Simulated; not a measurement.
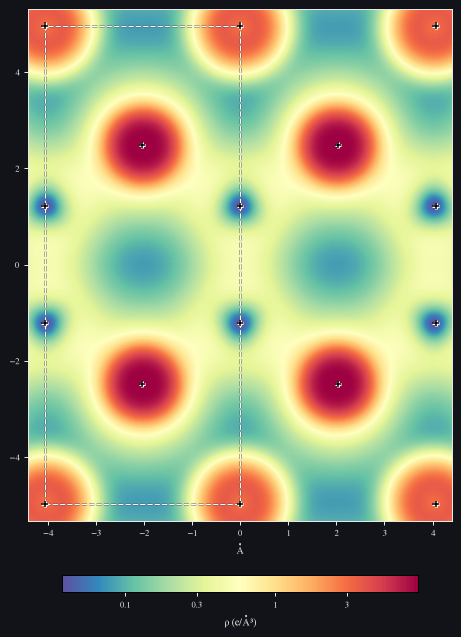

The valence electron density on a plane through atoms (crosses mark nuclei in the plane).

The calculation used an electronic-structure code, DFT r2SCAN, scalar-relativistic, plane waves, PAW.

Candidates:
A. YSi2Ir2, a = 4.06 Å, b = 4.06 Å, c = 9.93 Å, α = 90.00°, β = 90.00°, γ = 90.00°. Space group I4/mmm; computed without spin polarisation.
B. CaAu5, a = 7.42 Å, b = 7.42 Å, c = 7.42 Å, α = 90.00°, β = 90.00°, γ = 90.00°. Space group F-43m; computed pressure about 25 GPa in this cell; computed without spin polarisation.

**Which system is this?**

Candidate A: YSi2Ir2 on the (010) plane of the conventional cell, which holds Y, Si and Ir. Si–Ir (2.39 Å): ρ is about 0.63 e/Å³ halfway. Si–Si (2.43 Å): the density is about 0.49 e/Å³ at the midpoint.

Of two timed runs behind this (inputs of 5 to 6 atoms), the shorter took 95 s of wall time and the longer 1.8 min, on 1 to 2 threads of Arm Neoverse V2 or Intel Xeon Platinum 8488C (Sapphire Rapids). The hosts were shared, and the program was a development build.
